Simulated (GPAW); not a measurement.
W$_{2}$C

Input file:

```
from ase import Atoms
from ase.dft.bandgap import bandgap
from ase.io import write
from ase.units import Bohr, GPa
from gpaw import GPAW, PW, setup_paths
from gpaw.elf import elf_from_dft_calculation

setup_paths.insert(0, '.')

atoms = Atoms(['W', 'W', 'C'],
              cell=[[3.070045642, 0.0, 0.0],
                    [-1.535022821, 2.6587375167, 0.0],
                    [0.0, 0.0, 4.678428]],
              scaled_positions=[[0.6666666667, 0.3333333333, 0.253669],
                                [0.3333333333, 0.6666666667, 0.746331],
                                [0.0, 0.0, 0.0]],
              pbc=True)

calc = GPAW(mode=PW(800),
            xc='LDA',
            kpts={'size': (10, 10, 6), 'gamma': True},
            occupations={'name': 'fermi-dirac', 'width': 0.05},
            nbands=30,
            convergence={'density': 1e-05, 'energy': 1e-05},
            maxiter=150,
            txt='gpaw.txt')
atoms.calc = calc
energy = atoms.get_potential_energy()
forces = atoms.get_forces()
stress = atoms.get_stress()
calc.write('gs.gpw')
write('result.traj', atoms)
print(f'Energy: {energy:.6f} eV')
print('Forces (eV/A):')
print(forces.round(4))
print('Stress (GPa):', (stress / GPa).round(3))
print('Fermi level:', round(calc.get_fermi_level(), 4), 'eV')
print(f'Gap: {bandgap(calc)[0]:.4f} eV, direct: {bandgap(calc, direct=True)[0]:.4f} eV')

# fields on the real-space grid
write('density.cube', atoms, data=calc.get_pseudo_density() * Bohr**3)
write('potential.cube', atoms, data=calc.get_electrostatic_potential())
write('elf.cube', atoms, data=elf_from_dft_calculation(calc).data)
```

Run with:

```sh
gpaw-setup -f LDA C W
OMP_NUM_THREADS=1 python run.py
```

Below, planes, directions and counts refer to the conventional cell (a = 3.07 Å, b = 3.07 Å, c = 4.68 Å, α = 90.00°, β = 90.00°, γ = 120.00°).

Space group P-3m1; a structure from a database of computed crystals, not necessarily the ambient phase; not relaxed (largest force 0.4 eV/Å); computed pressure about −17 GPa in this cell.

These are results of GPAW Kohn-Sham DFT of a periodic cell, LDA, PAW data sets made by gpaw-setup for the functional (GPAW 26.7.0), not measurements.

**What will maps of the valence pseudo-density and electron localisation function show?**

W–C (2.13 Å): ρ is about 0.74 e/Å³ halfway; the ELF peaks at about 0.75 in the valence shell of C, 0.7 Å from its nucleus, and is about 0.35 at the midpoint.
W–W (2.91 Å): ρ at the midpoint is about 0.34 e/Å³; the ELF is about 0.40 at the midpoint.
W–W (2.96 Å): the density is about 0.33 e/Å³ at the midpoint; the ELF is about 0.30 at the midpoint.

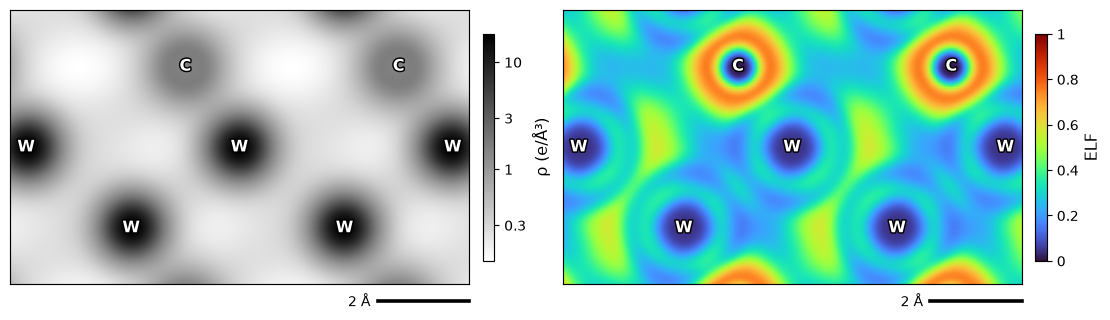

Computed valence pseudo-density and electron localisation function on the (110) plane of the conventional cell, in this order. 

The density is the valence pseudo-density of a PAW calculation; it isn't the true density close to the nuclei.

The GPAW run behind this (3 atoms in its input) took 67 s of wall time on one thread of Arm Neoverse V2. The host was shared with other jobs, which can slow a run.
